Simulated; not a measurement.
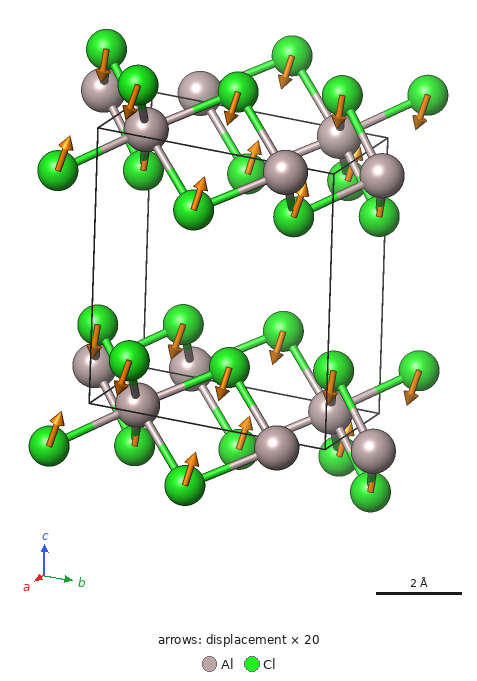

A relaxation of crystalline AlCl3 (set up in C2/m). The starting structure is drawn; orange arrows show the displacements (the part carried along by the change of the cell is left out), magnified 20 times.

Style: ball-and-stick. Shown: the cell of the calculation, slightly off an axis.

All numbers below come from DFT PBE+D3(BJ), scalar-relativistic, plane waves, PAW; settings changed.

Input file:
```yaml
crystal:
  lattice:
    - [3.0289452097, -5.2436776558, 0.0024236824]
    - [3.0289452097, 5.2436776558, 0.0024236824]
    - [-1.9674032349, 0.0, 6.2235239143]
  atoms:
    - { symbol: Al, position: [0.8333763248, 0.1666236752, 0.0] }
    - { symbol: Al, position: [0.1666236752, 0.8333763248, 0.0] }
    - { symbol: Cl, position: [0.0701221336, 0.4297836058, 0.7832029446] }
    - { symbol: Cl, position: [0.5702163942, 0.9298778664, 0.2167970554] }
    - { symbol: Cl, position: [0.9298778664, 0.5702163942, 0.2167970554] }
    - { symbol: Cl, position: [0.4297836058, 0.0701221336, 0.7832029446] }
    - { symbol: Cl, position: [0.2099834803, 0.2099834803, 0.2177468376] }
    - { symbol: Cl, position: [0.7900165197, 0.7900165197, 0.7822531624] }
basis:
  ecutwfc: 420
kpoints:
  mp_grid: { grid: [6, 6, 4] }
hamiltonian:
  xc: pbe
  dispersion: d3bj
scf:
  occupations: { method: gaussian, width: 0.02 }
  convergence: { dr2_threshold: 1.0e-11 }
output:
  forces: true
  eigenvalues: true
  stress: true
relax:
  adjacent_minimum: "off"
  f_tol: 0.01
  max_steps: 30
  cell: { stress_tol: 0.1, fix: [volume] }
```

Command:
```bash
dft run input.yaml --threads 2 --pin off --max-ram 5120MiB --backend cpu --events-out ev --progress --plain --runs-dir out
```

Question: Atoms of which element are displaced furthest, and by how much?

Answer: Chlorine: up to 0.046 Å, against 0.000 Å for aluminium.

Question: Describe the change and its energy.

Answer: Over 3 accepted moves (4 points after the start) the energy falls by 4.7 meV per atom. The largest force component goes from 0.25 to 0.0035 eV/Å. The pressure goes from −2.49 to −0.84 GPa. At 1 point the geometry stayed and the basis and grid were re-selected for the new cell (energy shift of less than 0.05 meV per atom at most each time). The largest moves relative to the cell, 0.046 Å, are those of Cl7 and Cl8. Cl7 goes along [−1 −1 −2]. Al stays in place. The drawn cell changes at constant volume: a = b 6.056 → 5.994 Å (−1.0 %), c 6.527 → 6.642 Å (+1.8 %), α 98.6° → 98.4°, β 98.6° → 98.4°. Among the contacts that change: Al1–Cl3 2.367 → 2.340 Å. The space group stays C2/m (No. 12). The run took 74 s on 2 threads of Intel(R) Xeon(R) Processor @ 2.70GHz (shared host), peak memory 0.63 GiB.
